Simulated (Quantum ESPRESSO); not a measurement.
**Energy of CdO along an even scaling of the cell**

System: CdO (Fm-3m, 2 atoms in the cell).
Method: Kohn-Sham DFT of a periodic cell, PBE, SSSP 1.3 efficiency PBE, no spin polarisation (Quantum ESPRESSO 7.5).

The 7 runs differ only in the geometry, by an even scaling of the cell at fixed fractional positions. The structure derives from an entry of the Crystallography Open Database.

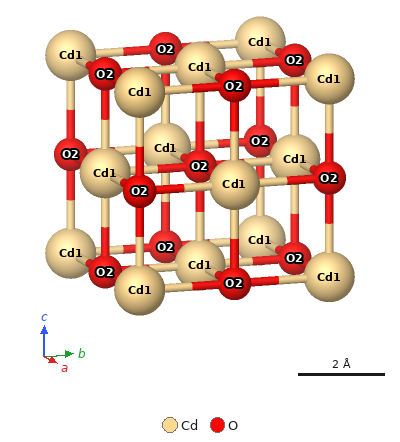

Figure 1. The structure of run 4 (ball-and-stick view of the cell 4 times as large as that of the calculation, set on its symmetry axes, seen slightly off an axis; atoms are numbered from 1 in the order of the input).

## The input of run 4
```
&CONTROL
  calculation = 'scf'
  prefix = 'pwscf'
  outdir = './tmp'
  pseudo_dir = './pseudo'
  tprnfor = .true.
  tstress = .true.
  disk_io = 'low'
/
&SYSTEM
  ibrav = 0
  nat = 2
  ntyp = 2
  ecutwfc = 60
  ecutrho = 480
  nbnd = 15
  occupations = 'smearing'
  smearing = 'fd'
  degauss = 0.00367493
/
&ELECTRONS
  conv_thr = 4d-10
  electron_maxstep = 120
  mixing_beta = 0.5
/
ATOMIC_SPECIES
Cd   112.4140 Cd.pbe-dn-rrkjus_psl.0.3.1.UPF
O     15.9990 O.pbe-n-kjpaw_psl.0.1.UPF
CELL_PARAMETERS angstrom
   0.0000000000    2.3495000000    2.3495000000
   2.3495000000    0.0000000000    2.3495000000
   2.3495000000    2.3495000000    0.0000000000
ATOMIC_POSITIONS crystal
Cd     0.0000000000    0.0000000000    0.0000000000
O      0.5000000000    0.5000000000    0.5000000000
K_POINTS automatic
10 10 10 0 0 0
```

## File pp_density.in of run 4
```
&INPUTPP
  prefix = 'pwscf'
  outdir = './tmp'
  filplot = 'density.dat'
  plot_num = 0
/
&PLOT
  nfile = 1
  filepp(1) = 'density.dat'
  iflag = 3
  output_format = 6
  fileout = 'density.cube'
/
```

## File pp_potential.in of run 4
```
&INPUTPP
  prefix = 'pwscf'
  outdir = './tmp'
  filplot = 'potential.dat'
  plot_num = 11
/
&PLOT
  nfile = 1
  filepp(1) = 'potential.dat'
  iflag = 3
  output_format = 6
  fileout = 'potential.cube'
/
```

Command:
```bash
OMP_NUM_THREADS=1 pw.x -in pw.in > pw.out
OMP_NUM_THREADS=1 pp.x -in pp_density.in > pp_density.out
OMP_NUM_THREADS=1 pp.x -in pp_potential.in > pp_potential.out
```

Run 3 has the same physical settings and fractional positions; its lattice vectors (Å) are:
```
   0.000000    2.333731    2.333731
   2.333731    0.000000    2.333731
   2.333731    2.333731    0.000000
```

## Results, with one run withheld

| run | volume per atom (Å³) | free energy per atom, from the lowest run given (meV) | pressure (GPa) |
| --- | --- | --- | --- |
| 1 | 12.191 | 72.50 | 17.89 |
| 2 | 12.451 | 46.46 | 13.70 |
| 3 | 12.710 | ? | ? |
| 4 | 12.970 | 12.95 | 6.61 |
| 5 | 13.229 | 4.20 | 3.62 |
| 6 | 13.488 | 0.03 | 0.94 |
| 7 | 13.748 | 0.00 | −1.45 |

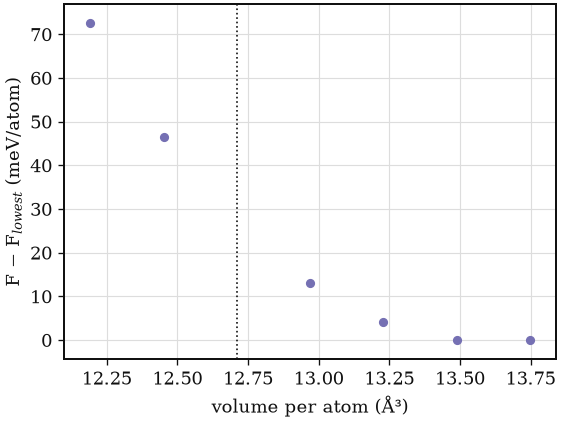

Figure 2. Free energy per atom of the runs given; the dotted line marks run 3.

Estimate the energy of run 3 from the others.

A cubic polynomial in V^(−2/3) (the Birch–Murnaghan form), fitted to the 6 runs given, misses them by under 0.01 meV per atom. With x = V^(−2/3) − 0.18093 Å⁻², it reads F = 11.945 + 4472.2 x + 4.063e+05 x² + 6.744e+05 x³ (meV per atom). At run 3 it gives 26.88 meV per atom, and the run itself gives 26.83. The slope of the fit gives a pressure −dF/dV of 10.29 GPa there, and the run prints 9.96 GPa. The two needn't agree exactly: the fit is approximate, and the printed stress carries an error of its own. The fit has its minimum at 13.619 Å³ per atom, where V d²F/dV² gives 127 GPa: the bulk modulus at this level, since symmetry fixes the shape and the positions.

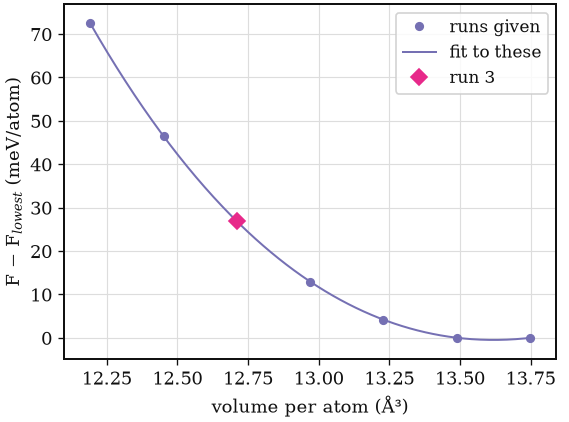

Figure 3. The fit and the withheld run.

## Some lines of the output (run 3)
```
[...]
     number of k points=    47  Fermi-Dirac smearing, width (Ry)=  0.0037
     total energy              =    -163.78987422 Ry
     total energy              =    -163.88170447 Ry
     total energy              =    -163.91160662 Ry
     total energy              =    -163.91239295 Ry
     total energy              =    -163.91244240 Ry
     total energy              =    -163.91244737 Ry
     total energy              =    -163.91244753 Ry
     total energy              =    -163.91244759 Ry
     the Fermi energy is    10.3747 ev
!    total energy              =    -163.91244759 Ry
     The total energy is F=E-TS. E is the sum of the following terms:
     Computing stress (Cartesian axis) and pressure
          total   stress  (Ry/bohr**3)                   (kbar)     P=       99.58
```

Time and hardware: 7 timed runs behind this (PBE single point; inputs of 2 atoms) took 15 to 17 s of wall time each (median 15 s), on one thread of Arm Neoverse V2. The hosts were shared with other jobs.
